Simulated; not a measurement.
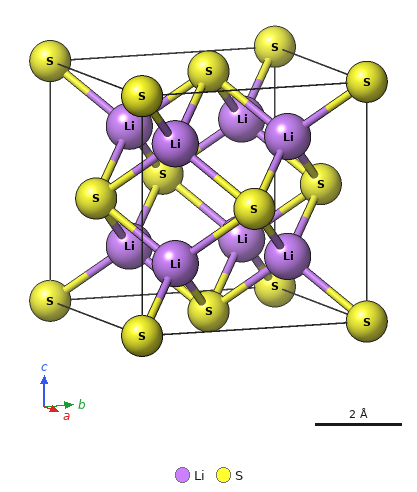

Fig. 1: The structure as given in the input (ball-and-stick view of the cell 4 times as large as that of the calculation, set on its symmetry axes, seen slightly off an axis). Near neighbours in the crystal (not all of them lie inside the picture): Li has 4 S at 2.46 Å; S has 8 Li at 2.46 Å.

Geometry relaxation of Li2S

System: Li2S (Fm-3m, 3 atoms in the cell).
Method: DFT r2SCAN, scalar-relativistic, plane waves, PAW, no spin polarisation.

The structure derives from an entry of the Crystallography Open Database.

### What the program printed
```
Engine: dft, x86_64-unknown-linux-gnu
Pseudopotentials: kind: paw
Pseudopotential: Li, paw, valence charge 3, recommended cutoff 500 eV (meta_gga), Li.paw
Pseudopotential: S, paw, valence charge 6, recommended cutoff 500 eV (meta_gga), S.paw
Functional definition: r2SCAN
  parameter k0 = 0.174
  parameter k1 = 0.065
  parameter a1 = 4.9479
  exchange = r2scan_x(k0 = k0, k1 = k1, a1 = a1)
  correlation = r2scan_c
Crystal: 3 atoms, lattice volume = 46.031 Å³
Basis set: ecut = 500 eV, 1211 PW (Γ), exchange–correlation on 120×120×120 points (64 copies of the dense FFT grid, shifted against one another)
Bands: 10, of which v1, the nominal top of the filled ones, is band 6 counted from 1 (5 counted from 0)
Symmetry: 48 space group operations
Space group: Fm-3m (ITA 225), of the structure as read, at distance tolerance 3.6e-5 Å
k-points: 29 of 512
Non-local potential: Li, projectors of the file, l = 0: 3, l = 1: 2, l = 2: 1
Non-local potential: S, projectors of the file, l = 0: 2, l = 1: 2, l = 2: 2
PAW form: soft (Blöchl's): semilocal exchange-correlation on the pseudo side does not see the compensation charge
PAW frozen core: S, regenerated for the run's functional (the file was generated under x = pbe(κ = 0.804, μ = 0.2195149727645171), c = pbe(β = 0.06672455060314922))
PAW one-centre angular grid: Li, 302 points (default); XC on 327 of its mesh's 2665 points in the sphere
PAW one-centre angular grid: S, 302 points (default); XC on 160 Gauss nodes
Initial density: superposition of atomic densities (neutral atoms: chi_scale 0, normalization atom), corrected by the library's trained network
Initial wavefunctions: pseudopotential atomic-orbital guess
Functional: x = r2scan, c = r2scan; τ floored in thin density (d = 2e-4 eV/Å³)
SCF iter   1: F=—  HF=-1320.550729 eV  |F-HF|=—  |Δ(HF+E_count)|=         —  Δρ=3.61e-3  dr2=2.96e-3  dr2_τ=6.90e-3  ethr=1.77e-3  ⟨swp⟩=4.7  Hψ=1739  notcnv=0  defer=52
preconditioner: auto → none  [insulator: Δε(μ)=3.848 eV  Ē_g=11.775 eV  n_scr=8 (ndim 8)  ℏωp=15.5 eV  f_vac=0.002  ε∞_Penn≈2.7]
SCF iter   2: F=—  HF=-1320.615698 eV  |F-HF|=—  |Δ(HF+E_count)|=   6.50e-2  Δρ=2.02e-3  dr2=1.18e-3  dr2_τ=2.78e-5  ethr=2.46e-5  ⟨swp⟩=3.0  Hψ=819  notcnv=0  defer=51
SCF iter   3: F=—  HF=-1320.616080 eV  |F-HF|=—  |Δ(HF+E_count)|=   3.82e-4  Δρ=2.61e-4  dr2=4.11e-5  dr2_τ=4.40e-6  ethr=9.81e-6  ⟨swp⟩=2.7  Hψ=460  notcnv=0  defer=52
SCF iter   4: F=—  HF=-1320.616119 eV  |F-HF|=—  |Δ(HF+E_count)|=   3.90e-5  Δρ=8.53e-5  dr2=2.07e-6  dr2_τ=1.59e-7  ethr=3.43e-7  ⟨swp⟩=2.0  Hψ=458  notcnv=0  defer=47
SCF iter   5: F=—  HF=-1320.616122 eV  |F-HF|=—  |Δ(HF+E_count)|=   3.21e-6  Δρ=3.74e-5  dr2=5.53e-7  dr2_τ=4.02e-8  ethr=1.72e-8  ⟨swp⟩=2.7  Hψ=481  notcnv=0  defer=52
SCF iter   6: F=-1320.616123 eV  HF=-1320.616123 eV  |F-HF|=2.78e-8  |Δ(HF+E_count)|=   5.48e-7  Δρ=9.99e-6  dr2=5.63e-8  dr2_τ=2.48e-9  ethr=8.33e-10  ⟨swp⟩=5.2  Hψ=1583  notcnv=0
SCF 1 converged in 6 iterations: F = -1320.616123 eV  dr2 = 5.63e-8
  greatest PAW one-centre occupation: 0.999 electrons in one spin orbital (limit 2), on the Li atom at site 1 (counted from 0), in its partial waves of l = 0
relax step   1: F+E_penalty+E_count = -1320.61612285 eV  Δ(F+E_penalty+E_count) = +0.000e0 eV  max|allowed force component| = 1.234e-17 eV/Å  Δτ_max = 0.0000 Å  P = +0.037 GPa  Ω = 46.031 Å³  (6 SCF iters, dr2 threshold 1.00e-7 eV, accepted)
Crystal: 3 atoms, lattice volume = 46.057 Å³
Initial density: handed on by an earlier stage of this run
Initial wavefunctions: those handed on with the density
iter 1 solved again at ethr=9.16e-10 eV; its pass at ethr=3.10e-3 eV (dr2=1.10e-7 eV) is discarded
SCF iter   1: F=—  HF=-1320.616124 eV  |F-HF|=—  |Δ(HF+E_count)|=         —  Δρ=1.37e-5  dr2=1.10e-7  dr2_τ=2.72e-7  ethr=9.16e-10  ⟨swp⟩=2.0  Hψ=1890  notcnv=0
preconditioner: auto → none  [insulator: Δε(μ)=3.873 eV  Ē_g=11.745 eV  n_scr=8 (ndim 8)  ℏωp=15.5 eV  f_vac=0.002  ε∞_Penn≈2.7]
SCF iter   2: F=—  HF=-1320.616125 eV  |F-HF|=—  |Δ(HF+E_count)|=   4.76e-7  Δρ=5.86e-6  dr2=2.24e-8  dr2_τ=6.95e-10  ethr=9.14e-10  ⟨swp⟩=2.0  Hψ=464  notcnv=0
SCF iter   3: F=-1320.616125 eV  HF=-1320.616125 eV  |F-HF|=7.30e-11  |Δ(HF+E_count)|=   4.29e-9  Δρ=1.15e-6  dr2=9.77e-10  dr2_τ=7.65e-11  ethr=2.87e-11  ⟨swp⟩=3.7  Hψ=1454  notcnv=0
SCF 2 converged in 3 iterations: F = -1320.616125 eV  dr2 = 9.77e-10
relax step   2: F+E_penalty+E_count = -1320.61612461 eV  Δ(F+E_penalty+E_count) = -1.766e-6 eV  max|allowed force component| = 6.553e-17 eV/Å  Δτ_max = 0.0000 Å  P = +0.013 GPa  Ω = 46.057 Å³  energy of the carried Pulay correction = -2.324e-6 eV  (3 SCF iters, dr2 threshold 3.44e-9 eV, accepted)
Crystal: 3 atoms, lattice volume = 46.071 Å³
iter 1 solved again at ethr=2.19e-10 eV; its pass at ethr=3.10e-3 eV (dr2=2.63e-8 eV) is discarded
SCF iter   1: F=—  HF=-1320.616124 eV  |F-HF|=—  |Δ(HF+E_count)|=         —  Δρ=5.96e-6  dr2=2.52e-8  dr2_τ=8.23e-8  ethr=2.19e-10  ⟨swp⟩=2.0  Hψ=1901  notcnv=0
preconditioner: auto → none  [insulator: Δε(μ)=3.874 eV  Ē_g=11.744 eV  n_scr=8 (ndim 8)  ℏωp=15.5 eV  f_vac=0.002  ε∞_Penn≈2.7]
SCF iter   2: F=—  HF=-1320.616124 eV  |F-HF|=—  |Δ(HF+E_count)|=   2.05e-7  Δρ=3.23e-6  dr2=7.13e-9  dr2_τ=2.42e-10  ethr=2.10e-10  ⟨swp⟩=2.0  Hψ=464  notcnv=0
SCF iter   3: F=-1320.616124 eV  HF=-1320.616124 eV  |F-HF|=2.01e-10  |Δ(HF+E_count)|=   3.76e-9  Δρ=5.06e-7  dr2=1.86e-10  dr2_τ=8.84e-12  ethr=3.54e-12  ⟨swp⟩=4.0  Hψ=1506  notcnv=0
SCF 3 converged in 3 iterations: F = -1320.616124 eV  dr2 = 1.86e-10
relax step   3: F+E_penalty+E_count = -1320.61612393 eV  Δ(F+E_penalty+E_count) = +6.803e-7 eV  max|allowed force component| = 6.014e-17 eV/Å  Δτ_max = 0.0000 Å  P = +0.000 GPa  Ω = 46.071 Å³  energy of the carried Pulay correction = -3.583e-6 eV  (3 SCF iters, dr2 threshold 4.24e-10 eV, accepted)
Initial wavefunctions: pseudopotential atomic-orbital guess (no wavefunctions were taken with the density)
iter 1 solved again at ethr=7.12e-7 eV; its pass at ethr=3.10e-3 eV (dr2=8.54e-5 eV) is discarded
SCF iter   1: F=—  HF=-1320.616126 eV  |F-HF|=—  |Δ(HF+E_count)|=         —  Δρ=9.72e-7  dr2=2.70e-10  dr2_τ=3.94e-11  ethr=7.12e-7  ⟨swp⟩=2.4  Hψ=2452  notcnv=0  defer=52
eigensolver tolerance schedule: the retry pair's looser diagonalisation over-reported the residual by 316757.97 of it (diagonalisation noise at an unbounded share of the residual, at the tolerance the schedule requests for it); recorded, not acted on — ethr = c·dr2/N_el stays at c = 1.0e-1
SCF iter   2: F=—  HF=-1320.616126 eV  |F-HF|=—  |Δ(HF+E_count)|=   2.87e-7  Δρ=4.72e-7  dr2=3.44e-11  dr2_τ=1.32e-11  ethr=2.25e-12  ⟨swp⟩=3.0  Hψ=592  notcnv=0  defer=25
SCF iter   3: F=—  HF=-1320.616126 eV  |F-HF|=—  |Δ(HF+E_count)|=  1.52e-11  Δρ=2.17e-7  dr2=4.37e-12  dr2_τ=8.35e-13  ethr=1.00e-12  ⟨swp⟩=1.0  Hψ=290  notcnv=0  defer=25
SCF iter   4: F=-1320.616126 eV  HF=-1320.616126 eV  |F-HF|=4.55e-13  |Δ(HF+E_count)|=  4.09e-12  Δρ=7.47e-8  dr2=6.65e-13  dr2_τ=1.41e-13  ethr=1.00e-12  ⟨swp⟩=7.1  Hψ=1445  notcnv=0
SCF 4 converged in 4 iterations: F = -1320.616126 eV  dr2 = 6.65e-13
relax step   4: F+E_penalty+E_count = -1320.61612601 eV  Δ(F+E_penalty+E_count) = -2.077e-6 eV  max|allowed force component| = 6.014e-17 eV/Å  Δτ_max = 0.0000 Å  P = +0.000 GPa  Ω = 46.071 Å³  stress off target by 6.89e-5 GPa  SCF on the basis re-selected at this cell (its energy is not comparable with the rows above)  (4 SCF iters)
```

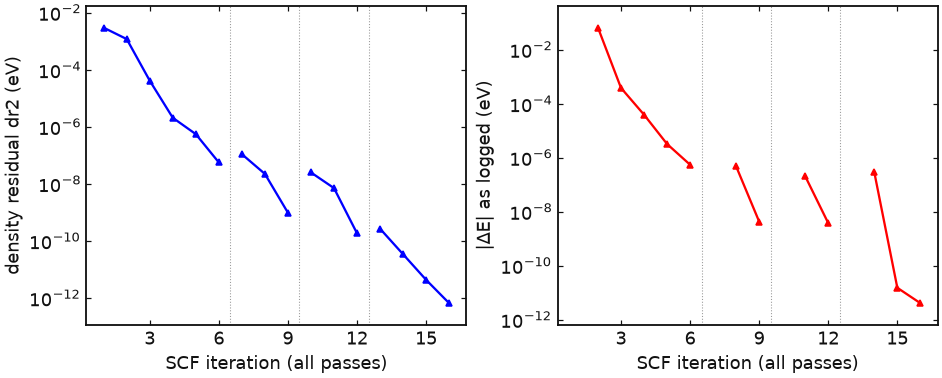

Fig. 2: Convergence of the self-consistent field: density residual dr2 and size of the energy change against the SCF iteration. The dotted lines part the SCF passes of the relaxation: geometry steps, rejected trials and re-solves on a re-selected basis. The passes take 6, 3, 3 and 4 iterations.

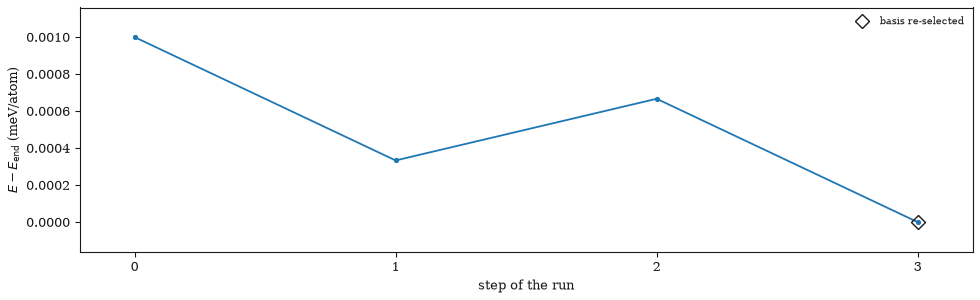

Fig. 3: Progress of the relaxation, step by step (the first geometry is step 0 here and step 1 in the log). No atom moves by more than 0.005 Å relative to the cell. The energy falls by next to nothing (0.0 meV per atom) in 2 geometry steps. All forces vanish by symmetry, so only the cell relaxes. The pressure goes from 0.04 to 0.00 GPa. A last SCF at the same geometry on a re-selected plane-wave basis shifts the energy by next to nothing (0.0 meV per atom).

```
basis re-selected at this cell: Δ(F+E_penalty+E_count) = -2.077e-6 eV, ΔP = +0.000 GPa vs the last step (what re-selecting the basis moved, of the pressure what is left beyond the Pulay correction that the steps carried, after the strain that the cell walked since its last selection, with what the two solves' SCF thresholds leave and, on support functions, any second-order correction that the steps lacked; it is no measure of the basis error at this ecutwfc). This SCF's stress stands 6.89e-5 GPa from its target on what of the cell is left free (relax.cell.stress_tol is 1.00e-2 GPa) and its largest allowed force component is 6.01e-17 eV/Å (relax.f_tol is 1.00e-3 eV/Å): within both
SCF converged after 4 iterations
Free energy (F): -1320.616126 eV
Harris-Foulkes:  -1320.616126 eV  (|F-HF|=4.55e-13)
Internal energy: -1320.616126 eV  (E = F + TS)
E sigma→0 (E₀):  -1320.616126 eV
Fermi energy:    2.095053 eV
--- Per-component energies (eV) ---
  E_band       = -187.061631
  E_kinetic    = 152.808719
  E_local      = -368.277495  (includes V_loc(G=0)·N_el)
  E_nonlocal   = -38.376103
  E_hartree    = 112.157519
  E_xc         = -114.435053
  E_vxc        = -126.819199  (∫ρ·V_xc dr)
  E_paw        = -653.272989  (= ΣΔE_a)
  E_vpaw       = -37.083556  (= ΣTr[D̂ρ^β])
  E_aug_tail   = -0.000206  (compensation charges beyond the density's cutoff)
  E_vtau       = 6.371174  (kinetic-family band-sum trace: ∫τ·v_τ [+ j·A + Jᵃ·Aᵃ] dr)
  E_ewald      = -411.110751
  E_core_change = -0.109767  (= ΣΔE_core)
  E_smearing   = -0.000000  (= −TS)
  E_closure    = -0.000000  (closes the sum)
  Σ components = -1320.616126   (vs F -1320.616126, Δ=0.00e0)
--- Forces (eV/Å), atoms counted from 1 ---
  atom   1  Li     0.00000000     0.00000000     0.00000000
  atom   2  Li    -0.00000000     0.00000000    -0.00000000
  atom   3  S     -0.00000000    -0.00000000     0.00000000
  max |Σ_I F_I| component: 2.78e-17 eV/Å
--- Stress (GPa, compression-positive) ---
        0.000069      -0.000000      -0.000000
        0.000000       0.000069       0.000000
       -0.000000       0.000000       0.000069
  P = ⅓ Tr σ = 0.0001 GPa (0.001 kbar)
--- Band table (eV; the first three rows and the last of 29) ---
  k-point 0: bands = ["-43.3795", "-43.3377", "-9.4183", "2.0951", "2.0951", "2.0951", "7.0526", "9.0070", "9.0070", "9.0070"]
  k-point 1: bands = ["-43.3778", "-43.3391", "-9.3583", "1.5058", "2.0084", "2.0084", "7.4863", "9.2490", "9.2490", "9.3611"]
  k-point 2: bands = ["-43.3729", "-43.3434", "-9.2046", "0.3996", "1.8190", "1.8190", "8.1752", "9.5627", "9.5627", "10.2247"]
  k-point 28: bands = ["-43.3574", "-43.3574", "-8.8143", "0.2398", "0.2398", "0.3419", "8.0516", "10.1705", "11.7007", "11.7007"]
--- Relaxed structure (3 steps of the walk, 3 accepted, 1 SCFs on fresh bases) ---
  F+E_penalty+E_count = -1320.61612601 eV   max|allowed force component| = 6.014e-17 eV/Å   (the final SCF, on the basis selected at the relaxed cell)
  cell:  # Å, volume = 46.0709 Å³
    - [-5.98706213865232e-34, 2.845327883755815, 2.845327883755815]
    - [2.845327883755815, 1.1209818472370297e-33, 2.845327883755815]
    - [2.845327883755815, 2.845327883755815, 1.655995910691066e-34]
  atoms:
    - { symbol: Li, position: [0.25, 0.25, 0.25] }
    - { symbol: Li, position: [0.75, 0.75, 0.75] }
    - { symbol: S, position: [-2.2956956293506666e-34, 2.2110616890981073e-34, 8.26356388854848e-35] }
```

### Trajectory as extended XYZ (Å, eV, eV/Å), 4 frames, from step=1 to step=4
```
3
Lattice="0.0000 2.8445 2.8445 2.8445 0.0000 2.8445 2.8445 2.8445 0.0000" Properties=species:S:1:pos:R:3:forces:R:3 step=1 energy=-1320.61612 pressure_GPa=0.04
Li    1.4223    1.4223    1.4223    0.0000   0.0000   0.0000
Li    4.2668    4.2668    4.2668    0.0000   0.0000   0.0000
S     0.0000    0.0000    0.0000    0.0000   0.0000   0.0000
3
Lattice="0.0000 2.8450 2.8450 2.8450 0.0000 2.8450 2.8450 2.8450 0.0000" Properties=species:S:1:pos:R:3:forces:R:3 step=2 energy=-1320.61613 pressure_GPa=0.01
Li    1.4225    1.4225    1.4225    0.0000   0.0000   0.0000
Li    4.2676    4.2676    4.2676    0.0000   0.0000   0.0000
S     0.0000    0.0000    0.0000    0.0000   0.0000   0.0000
3
Lattice="0.0000 2.8453 2.8453 2.8453 0.0000 2.8453 2.8453 2.8453 0.0000" Properties=species:S:1:pos:R:3:forces:R:3 step=3 energy=-1320.61612 pressure_GPa=0.00
Li    1.4227    1.4227    1.4227    0.0000   0.0000   0.0000
Li    4.2680    4.2680    4.2680    0.0000   0.0000   0.0000
S     0.0000    0.0000    0.0000    0.0000   0.0000   0.0000
3
Lattice="0.0000 2.8453 2.8453 2.8453 0.0000 2.8453 2.8453 2.8453 0.0000" Properties=species:S:1:pos:R:3:forces:R:3 step=4 energy=-1320.61613 pressure_GPa=0.00
Li    1.4227    1.4227    1.4227    0.0000   0.0000   0.0000
Li    4.2680    4.2680    4.2680    0.0000   0.0000   0.0000
S     0.0000    0.0000    0.0000    0.0000   0.0000   0.0000
```

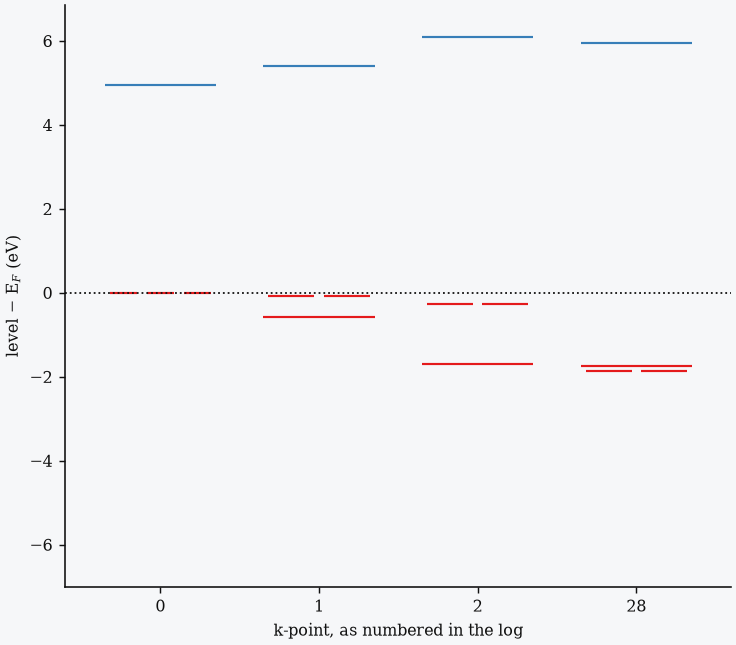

Fig. 4: Kohn–Sham levels near the Fermi level (dotted) at the few k-points that the log prints; levels within 0.02 eV of each other stand side by side. Among these points the highest filled and lowest empty levels are 4.96 eV apart; the gap on the full mesh, 3.87 eV, has an edge at a point that isn't printed.

This output came from the following input.

### Input file
```yaml
crystal:
  lattice:
    - [0.0, 2.8445, 2.8445]
    - [2.8445, 0.0, 2.8445]
    - [2.8445, 2.8445, 0.0]
  atoms:
    - { symbol: Li, position: [0.25, 0.25, 0.25] }
    - { symbol: Li, position: [0.75, 0.75, 0.75] }
    - { symbol: S, position: [0.0, 0.0, 0.0] }
basis:
  ecutwfc: 500
kpoints:
  mp_grid: { grid: [8, 8, 8] }
hamiltonian:
  xc: r2scan
scf:
  occupations: { method: fixed }
output:
  forces: true
  stress: true
  eigenvalues: true
relax:
  adjacent_minimum: "off"
  f_tol: 0.001
  max_steps: 60
  cell: { stress_tol: 0.01 }
```

Command:
```bash
dft run input.yaml --threads 2 --pin off --max-ram 5120MiB --backend cpu --events-out ev --progress --plain --runs-dir out
```

### Key numbers

```tsv
quantity	value
outcome	converged
space group (tolerance 0.01 Å)	Fm-3m (225)
electrons treated	12
free energy	−1320.6161 eV
Fermi energy	2.095 eV
gap on the k-point mesh	3.87 eV
pressure	0.00 GPa
final volume	46.07 Å³
largest force (length of the vector) at the end	under 0.001 eV/Å
final cell	a = 4.024 Å, b = 4.024 Å, c = 4.024 Å, α = 60.00°, β = 60.00°, γ = 60.00°
hardware	2 threads of Intel Xeon (Granite Rapids), 32 GiB of memory available, shared host
wall time	2.6 s (CPU time 4.7 s)
peak memory	0.49 GiB
```
